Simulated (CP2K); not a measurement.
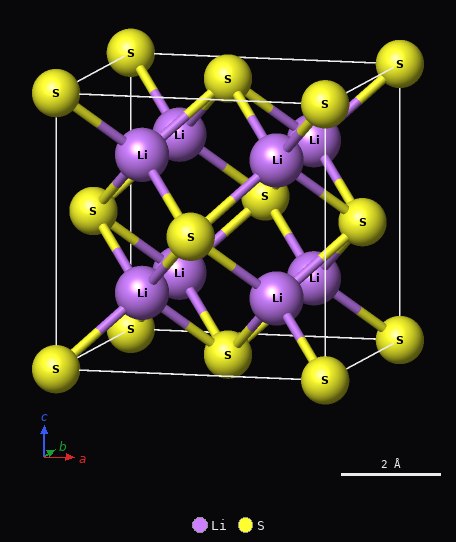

The structure (ball-and-stick view of the cell 4 times as large as that of the calculation, set on its symmetry axes, seen slightly off an axis). An atom can appear more than once, as a periodic image.

Li$_{2}$S: single-point calculation

Li$_{2}$S (3 atoms in the cell), computed with with the settings of its input (CP2K 2026.2).

The structure derives from an entry of the Crystallography Open Database. The geometry comes from this level: r2SCAN. It belongs to a series of runs on one base structure; here: XC_FUNCTIONAL = OLYP.

Log:
```
7nqucf

 CP2K| version string:                                       CP2K version 2026.2
 CP2K|            -lib tblite libvori libbqb
 CP2K| Input file name                                                   run.inp

 GLOBAL| Force Environment number                                              1
 GLOBAL| Cholesky decomposition library                                ScaLAPACK
 GLOBAL| Direct generalized diagonalization requested                          F
 GLOBAL| Matrix multiplication library                                 ScaLAPACK

 GENERATE|  Preliminary Number of Bonds generated:                             0
 GENERATE|  Achieved consistency in connectivity generation.

 *******************************************************************************
 *******************************************************************************
 **                                                                           **
 **     #####                         ##              ##                      **
 **    ##   ##            ##          ##              ##                      **
 **   ##     ##                       ##            ######                    **
 **   ##     ##  ##   ##  ##   #####  ##  ##   ####   ##    #####    #####    **
 **   ##     ##  ##   ##  ##  ##      ## ##   ##      ##   ##   ##  ##   ##   **
 **   ##  ## ##  ##   ##  ##  ##      ####     ###    ##   ######   ######    **
 **    ##  ###   ##   ##  ##  ##      ## ##      ##   ##   ##       ##        **
 **     #######   #####   ##   #####  ##  ##  ####    ##    #####   ##        **
 **           ##                                                    ##        **
 **                                                                           **
 **                                                ... make the atoms dance   **
 **                                                                           **
 **                      J. Chem. Phys. 152, 194103 (2020)                    **
 **                                                                           **
 *******************************************************************************

 *** available. The full set of unoccupied MOs will be used. Use           ***
 *** 'ADDED_MOS -1' to always use all available MOs and to get rid of this ***
 *** warning.                                                              ***

 TOTAL NUMBERS AND MAXIMUM NUMBERS

  Total number of            - Atomic kinds:                                   2
                             - Atoms:                                          3
                             - Shell sets:                                     3
                             - Shells:                                         6
                             - Primitive Cartesian functions:                 14
                             - Cartesian basis functions:                      8
                             - Spherical basis functions:                      8

  Maximum angular momentum of- Orbital basis functions:                        1
                             - Local part of the GTH pseudopotential:          6
                             - Non-local part of the GTH pseudopotential:      2

 SCF PARAMETERS         Density guess:                                    ATOMIC
                        --------------------------------------------------------
                        max_scf:                                              80
                        max_scf_history:                                       0
                        max_diis:                                              4
                        --------------------------------------------------------
                        eps_scf:                                        1.00E-06
                        eps_scf_history:                                0.00E+00
                        eps_diis:                                       1.00E-01
                        eps_eigval:                                     1.00E-05
                        --------------------------------------------------------
                        level_shift [a.u.]:                             0.000000
                        added MOs                                         2    0
                        --------------------------------------------------------
                        Mixing method:                            BROYDEN_MIXING
                                                charge density mixing in g-space
                        --------------------------------------------------------
                        Smear method:                                FERMI_DIRAC
                        Electronic temperature [K]:                        232.0
                        Electronic temperature [a.u.]:                  7.35E-04
                        Accuracy threshold:                             1.00E-10
                        --------------------------------------------------------
                        No outer SCF

 Extrapolation method: initial_guess

 Number of electrons:                                                         12
 Number of occupied orbitals:                                                  6
 Number of molecular orbitals:                                                 8

 Number of orbital functions:                                                  8
 Number of independent orbital functions:                                      8

 SCF WAVEFUNCTION OPTIMIZATION

  ------------------------------------------------------------------------------
     1 NoMix/Diag. 0.30E+00    0.5     0.38257331       -25.1822676457 -2.52E+01
     2 Broy./Diag. 0.30E+00    0.8     0.05816022       -24.9032537728  2.79E-01
     3 Broy./Diag. 0.30E+00    0.9     0.09486042       -25.0034917887 -1.00E-01
     4 Broy./Diag. 0.30E+00    1.0     0.00121760       -25.0519499179 -4.85E-02
     5 Broy./Diag. 0.30E+00    0.9     0.00265734       -25.0463039683  5.65E-03
     6 Broy./Diag. 0.30E+00    0.8     0.00009338       -25.0447545550  1.55E-03
     7 Broy./Diag. 0.30E+00    0.9     0.00011436       -25.0449359475 -1.81E-04
     8 Broy./Diag. 0.30E+00    1.0     0.00000316       -25.0450487779 -1.13E-04
     9 Broy./Diag. 0.30E+00    0.9     0.00000361       -25.0450678028 -1.90E-05
    10 Broy./Diag. 0.30E+00    0.8     0.00000018       -25.0450663049  1.50E-06

  *** SCF run converged in    10 steps ***

  Electronic density on regular grids:        -11.9999999983        0.0000000017
  Core density on regular grids:               11.9999999982       -0.0000000018
  Total charge density on r-space grids:       -0.0000000002
  Total charge density g-space grids:          -0.0000000002

  Overlap energy of the core charge distribution:               0.00000000000003
  Self energy of the core charge distribution:                -36.87381921044265
  Core Hamiltonian energy:                                      7.48190274356373
  Hartree energy:                                              10.62834691052564
  Exchange-correlation energy:                                 -6.28149674853132
  Electronic entropic energy:                                  -0.00000000000000
  Fermi energy:                                                 0.25394196835093

  Total energy:                                               -25.04506630488458
  Total energy (extrapolated to T->0):                        -25.04506630488458

 KPOINTS| Band Structure Calculation
 KPOINTS| Number of k-point sets                                               7
 KPOINTS| Number of added MOs/bands                                            6
 KPOINTS| Number of k-points in set    1                                       1
 KPOINTS| In units of b-vector [2pi/Bohr]
 KPOINTS| Special point     1 not specifi     0.000000     0.000000     0.000000
 KPOINTS| Time for k-point line                                            0.004
 KPOINTS| Number of k-points in set    2                                       1
 KPOINTS| In units of b-vector [2pi/Bohr]
 KPOINTS| Special point     1 not specifi     0.500000     0.000000     0.500000
 KPOINTS| Time for k-point line                                            0.011
 KPOINTS| Number of k-points in set    3                                       1
 KPOINTS| In units of b-vector [2pi/Bohr]
 KPOINTS| Special point     1 not specifi     0.625000     0.250000     0.625000
 KPOINTS| Time for k-point line                                            0.003
 KPOINTS| Number of k-points in set    4                                       1
 KPOINTS| In units of b-vector [2pi/Bohr]
 KPOINTS| Special point     1 not specifi     0.375000     0.375000     0.750000
 KPOINTS| Time for k-point line                                            0.003
 KPOINTS| Number of k-points in set    5                                       1
 KPOINTS| In units of b-vector [2pi/Bohr]
 KPOINTS| Special point     1 not specifi     0.500000     0.500000     0.500000
 KPOINTS| Time for k-point line                                            0.005
 KPOINTS| Number of k-points in set    6                                       1
 KPOINTS| In units of b-vector [2pi/Bohr]
 KPOINTS| Special point     1 not specifi     0.500000     0.250000     0.750000
 KPOINTS| Time for k-point line                                            0.018
 KPOINTS| Number of k-points in set    7                                       1
 KPOINTS| In units of b-vector [2pi/Bohr]
 KPOINTS| Special point     1 not specifi     0.000000     0.500000     0.500000
 KPOINTS| Time for k-point line                                            0.007

 ENERGY| Total FORCE_EVAL ( QS ) energy [hartree]            -25.045066142604163

 FORCES| Atomic forces [hartree/bohr]
 FORCES|   Atom     x               y               z               |f|
 FORCES|      1 -4.18048975E-08 -3.25262666E-08 -2.30125023E-08   5.77510410E-08
 FORCES|      2  4.18048565E-08  3.65925700E-08  2.58878144E-08   6.12930758E-08
 FORCES|      3  4.09771894E-14 -4.05532582E-09 -2.86754958E-09   4.96674019E-09
 FORCES| Sum     1.25014255E-17  1.09775501E-11  7.76243313E-12
 FORCES| Total atomic force                                       1.34447749E-11

 STRESS| Analytical stress tensor [bar]
 STRESS|                        x                   y                   z
 STRESS|      x        2.05831806205E+04   4.74209548855E-01   3.35316782868E-01
 STRESS|      y        4.74209548855E-01   2.05818946893E+04   5.08815901904E-01
 STRESS|      z        3.35316782868E-01   5.08815901904E-01   2.05815351812E+04
 STRESS| 1/3 Trace                                             2.05822034970E+04
 STRESS| Determinant                                           8.71917916763E+12

 STRESS| Eigenvectors and eigenvalues of the analytical stress tensor [bar]
 STRESS|                        1                   2                   3
 STRESS| Eigenvalues   2.05811753009E+04   2.05819748268E+04   2.05834603632E+04
 STRESS|      x           0.000041817991     -0.433948062901      0.900937887402
 STRESS|      y          -0.577468149357      0.735527117636      0.354302689377
 STRESS|      z           0.816413213226      0.520277750750      0.250560426534
```

File bands.bs:
```
# Set 1: 1 special points, 1 k-points, 8 bands
#  Special point 1          0.00000000     0.00000000     0.00000000  not specified
#  Point 1      Spin 1:     0.00000000     0.00000000     0.00000000       1.00000000
#   Band    Energy [eV]     Occupation
       1   -44.01123336     2.00000000
       2   -43.97470848     2.00000000
       3    -7.15844527     2.00000000
       4     5.04835169     2.00000000
       5     5.04835207     2.00000000
       6     5.04835209     2.00000000
       7     7.57555191     0.00000000
       8    24.81762489     0.00000000
# Set 2: 1 special points, 1 k-points, 8 bands
#  Special point 1          0.50000000     0.00000000     0.50000000  not specified
#  Point 1      Spin 1:     0.50000000     0.00000000     0.50000000       1.00000000
#   Band    Energy [eV]     Occupation
       1   -43.99775602     2.00000000
       2   -43.98544178     2.00000000
       3    -5.32186527     2.00000000
       4     0.73462184     2.00000000
       5     4.33793494     2.00000000
       6     4.33793534     2.00000000
       7    10.37262874     0.00000000
       8    15.54340133     0.00000000
# Set 3: 1 special points, 1 k-points, 8 bands
#  Special point 1          0.62500000     0.25000000     0.62500000  not specified
#  Point 1      Spin 1:     0.62500000     0.25000000     0.62500000       1.00000000
#   Band    Energy [eV]     Occupation
       1   -43.99415401     2.00000000
       2   -43.98885211     2.00000000
       3    -5.46854006     2.00000000
       4     1.10883343     2.00000000
       5     2.14896771     2.00000000
       6     4.49164990     2.00000000
       7    12.74863535     0.00000000
       8    14.95816576     0.00000000
# Set 4: 1 special points, 1 k-points, 8 bands
#  Special point 1          0.37500000     0.37500000     0.75000000  not specified
#  Point 1      Spin 1:     0.37500000     0.37500000     0.75000000       1.00000000
#   Band    Energy [eV]     Occupation
       1   -43.99415401     2.00000000
       2   -43.98885211     2.00000000
       3    -5.46854006     2.00000000
       4     1.10883343     2.00000000
       5     2.14896771     2.00000000
       6     4.49164990     2.00000000
       7    12.74863535     0.00000000
       8    14.95816576     0.00000000
# Set 5: 1 special points, 1 k-points, 8 bands
#  Special point 1          0.50000000     0.50000000     0.50000000  not specified
#  Point 1      Spin 1:     0.50000000     0.50000000     0.50000000       1.00000000
#   Band    Energy [eV]     Occupation
       1   -43.99187136     2.00000000
       2   -43.99171802     2.00000000
       3    -6.29830699     2.00000000
       4    -0.02043083     2.00000000
       5     4.79706900     2.00000000
       6     4.79706921     2.00000000
       7     9.92360194     0.00000000
       8    13.86236174     0.00000000
# Set 6: 1 special points, 1 k-points, 8 bands
#  Special point 1          0.50000000     0.25000000     0.75000000  not specified
#  Point 1      Spin 1:     0.50000000     0.25000000     0.75000000       1.00000000
#   Band    Energy [eV]     Occupation
       1   -43.99143422     2.00000000
       2   -43.99143397     2.00000000
       3    -5.32001591     2.00000000
       4     1.54104956     2.00000000
       5     1.54105576     2.00000000
       6     4.30766653     2.00000000
       7    14.24484925     0.00000000
       8    14.24487265     0.00000000
# Set 7: 1 special points, 1 k-points, 8 bands
#  Special point 1          0.00000000     0.50000000     0.50000000  not specified
#  Point 1      Spin 1:     0.00000000     0.50000000     0.50000000       1.00000000
#   Band    Energy [eV]     Occupation
       1   -43.99775602     2.00000000
       2   -43.98544178     2.00000000
       3    -5.32186527     2.00000000
       4     0.73462072     2.00000000
       5     4.33793527     2.00000000
       6     4.33793536     2.00000000
       7    10.37262886     0.00000000
       8    15.54340504     0.00000000
```

This output came from the following input.

Input:
```
&GLOBAL
 PROJECT run
 RUN_TYPE ENERGY_FORCE
 PRINT_LEVEL LOW
&END GLOBAL
&FORCE_EVAL
 METHOD QS
 STRESS_TENSOR ANALYTICAL
 &DFT
  BASIS_SET_FILE_NAME BASIS_MOLOPT
  POTENTIAL_FILE_NAME GTH_POTENTIALS
  &QS
   EXTRAPOLATION USE_GUESS
  &END QS
  &MGRID
   CUTOFF 500
   REL_CUTOFF 50
  &END MGRID
  &XC
   &XC_FUNCTIONAL OLYP
   &END XC_FUNCTIONAL
  &END XC
  &KPOINTS
   SCHEME MONKHORST-PACK 5 5 5
   SYMMETRY F
   FULL_GRID F
  &END KPOINTS
  &SCF
   ADDED_MOS 9
   EPS_SCF 1e-6
   MAX_SCF 80
   &DIAGONALIZATION
   &END DIAGONALIZATION
   &MIXING
    METHOD BROYDEN_MIXING
    ALPHA 0.3
   &END MIXING
   &SMEAR
    METHOD FERMI_DIRAC
    ELECTRONIC_TEMPERATURE [K] 232
   &END SMEAR
   &PRINT
    &ITERATION_INFO
    &END ITERATION_INFO
   &END PRINT
  &END SCF
  &PRINT
   &BAND_STRUCTURE
    FILE_NAME bands.bs
    ADDED_MOS 6
    &KPOINT_SET
     UNITS B_VECTOR
     SPECIAL_POINT 0.00000000 0.00000000 0.00000000
     NPOINTS 0
    &END KPOINT_SET
    &KPOINT_SET
     UNITS B_VECTOR
     SPECIAL_POINT 0.50000000 0.00000000 0.50000000
     NPOINTS 0
    &END KPOINT_SET
    &KPOINT_SET
     UNITS B_VECTOR
     SPECIAL_POINT 0.62500000 0.25000000 0.62500000
     NPOINTS 0
    &END KPOINT_SET
    &KPOINT_SET
     UNITS B_VECTOR
     SPECIAL_POINT 0.37500000 0.37500000 0.75000000
     NPOINTS 0
    &END KPOINT_SET
    &KPOINT_SET
     UNITS B_VECTOR
     SPECIAL_POINT 0.50000000 0.50000000 0.50000000
     NPOINTS 0
    &END KPOINT_SET
    &KPOINT_SET
     UNITS B_VECTOR
     SPECIAL_POINT 0.50000000 0.25000000 0.75000000
     NPOINTS 0
    &END KPOINT_SET
    &KPOINT_SET
     UNITS B_VECTOR
     SPECIAL_POINT 0.00000000 0.50000000 0.50000000
     NPOINTS 0
    &END KPOINT_SET
   &END BAND_STRUCTURE
  &END PRINT
 &END DFT
 &SUBSYS
  &CELL
   A 4.02385396 0.00000000 0.00000000
   B 2.01192698 3.48475975 0.00000000
   C 2.01192698 1.16158658 3.28546300
  &END CELL
  &COORD
   SCALED
   Li 0.25000000 0.25000000 0.25000000
   Li 0.75000000 0.75000000 0.75000000
   S -0.00000000 -0.00000000 0.00000000
  &END COORD
  &KIND Li
   BASIS_SET SZV-MOLOPT-SR-GTH
   POTENTIAL GTH-PBE
  &END KIND
  &KIND S
   BASIS_SET SZV-MOLOPT-SR-GTH
   POTENTIAL GTH-PBE
  &END KIND
 &END SUBSYS
 &PRINT
  &STRESS_TENSOR
  &END STRESS_TENSOR
  &FORCES
  &END FORCES
 &END PRINT
&END FORCE_EVAL
```

Run as:
```bash
cp2k.psmp -i run.inp
```

Results in brief:

- outcome: converged
- space group (tolerance 0.01 Å): Fm-3m (225)
- electrons treated: 12
- free energy: −681.5110 eV
- band gap: 2.53 eV
- pressure: 2.06 GPa
- largest force (length of the vector): under 0.001 eV/Å
- hardware: 2 threads of Arm Neoverse V1, 24 GiB of memory available, shared host
- wall time: 11 s (CPU time 18 s)
- peak memory: 0.25 GiB

Settings noted for this run: XC_FUNCTIONAL = OLYP.
